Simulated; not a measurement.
**CdGa$_{17}$N$_{18}$ (cell charge −1, with a compensating background) (cell with a defect): density, localisation and related maps**

```
Cd Ga N
1.0
     4.77420    2.75639   -5.18520
     0.00000   -5.51277   -5.18520
    -4.77420    2.75639   -5.18520
Cd Ga N
1 17 18
Direct
  0.05390 0.38723 0.05390
  0.05499 0.05640 0.39031
  0.39031 0.38832 0.72307
  0.72307 0.38832 0.39031
  0.39031 0.05640 0.05499
  0.05499 0.72365 0.72307
  0.38963 0.72297 0.38963
  0.72415 0.05749 0.72415
  0.72307 0.72365 0.05499
  0.77461 0.10794 0.10945
  0.77906 0.77860 0.44527
  0.10945 0.10794 0.77461
  0.44527 0.11239 0.44527
  0.11121 0.78200 0.11121
  0.77461 0.44279 0.77461
  0.11121 0.44454 0.44867
  0.44527 0.77860 0.77906
  0.44867 0.44454 0.11121
  0.91504 0.24837 0.91504
  0.92956 0.93234 0.26477
  0.26477 0.26289 0.59901
  0.59901 0.26289 0.26477
  0.26477 0.93234 0.92956
  0.92956 0.59811 0.59901
  0.26405 0.59739 0.26405
  0.59734 0.93067 0.59734
  0.59901 0.59811 0.92956
  0.98010 0.31343 0.34672
  0.98600 0.98242 0.64909
  0.34672 0.31343 0.98010
  0.64909 0.31933 0.64909
  0.31951 0.98633 0.31951
  0.98010 0.68006 0.98010
  0.31951 0.65284 0.65300
  0.64909 0.98242 0.98600
  0.65300 0.65284 0.31951
```

Method: DFT PBEsol, scalar-relativistic, plane waves, PAW.

In a PAW calculation such maps are meaningful between the atoms, not at the nuclei.

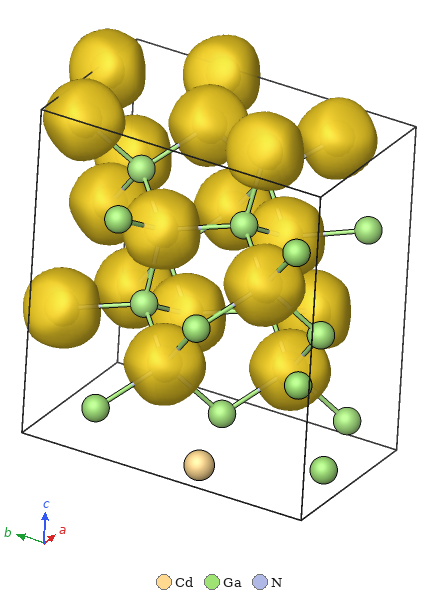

Figure 1. Isosurface of the ELF at 0.65 (yellow), seen at an oblique angle. Core shells and regions of very low density are left out. Sticks mark near contacts.

> Where are the electrons localised?

At this value the surface marks out 18 regions wrapped around N (the valence shell of each), counted in one cell of 36 atoms. Any copies at cell faces, edges or corners count once. Along the contacts the grid gives the following. Ga–N (1.89 Å): the ELF peaks at about 0.85 in the valence shell of N, 0.6 Å from its nucleus, and is about 0.50 at the midpoint. Cd–N (2.16 Å): the ELF peaks at about 0.85 in the valence shell of N, 0.6 Å from its nucleus, and is about 0.15 at the midpoint; no shared electron pair shows on this line.

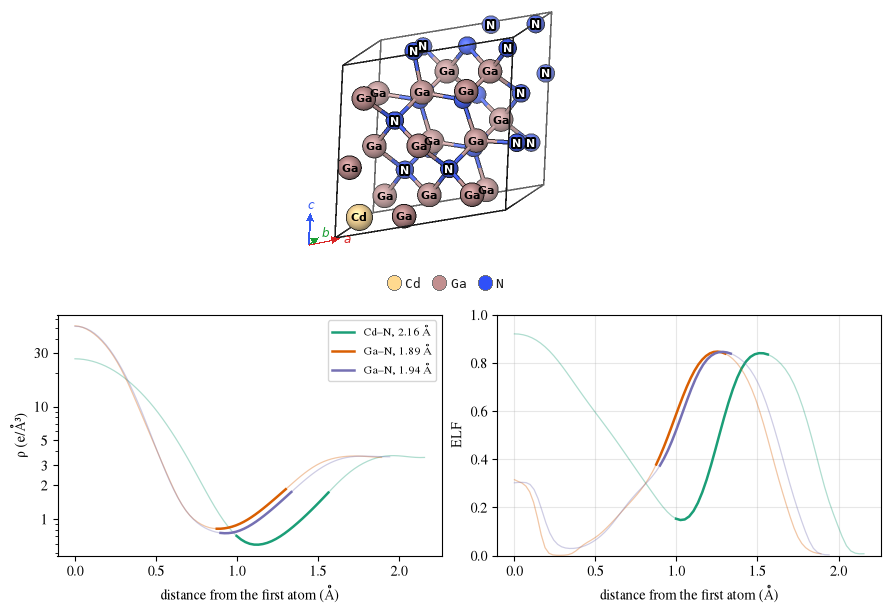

Figure 2. Valence electron density and ELF along straight lines between neighbouring atoms. Thin, pale parts lie inside the atomic spheres. The structure is drawn too.

> What can be read from the curves?

Cd–N (2.16 Å): ρ at the midpoint is about 0.6 e/Å³; the ELF peaks at about 0.85 in the valence shell of N, 0.6 Å from its nucleus, and is about 0.15 at the midpoint: no shared electron pair shows on this line.
Ga–N (1.89 Å): ρ is about 0.84 e/Å³ halfway; the ELF peaks at about 0.85 in the valence shell of N, 0.6 Å from its nucleus, and is about 0.50 at the midpoint.
Ga–N (1.94 Å): ρ at the midpoint is about 0.76 e/Å³; the ELF peaks at about 0.85 in the valence shell of N, 0.7 Å from its nucleus, and is about 0.45 at the midpoint.

> Metal or insulator at this level of theory?

It is gapped, with a Kohn–Sham gap of 2.9 eV on the k-point mesh, an upper bound to the gap of this method.

Cost: the PBEsol relaxation behind this (36 atoms in its input) took 21 s (wall time) on 8 threads of Arm Neoverse V1, with a peak memory of 1.2 GiB. The command was `dft run input.yaml --threads 8 --pin off --max-ram 16384MiB --backend cpu --events-out ev --progress --plain --runs-dir out`. The host was shared, and the program was a development build.
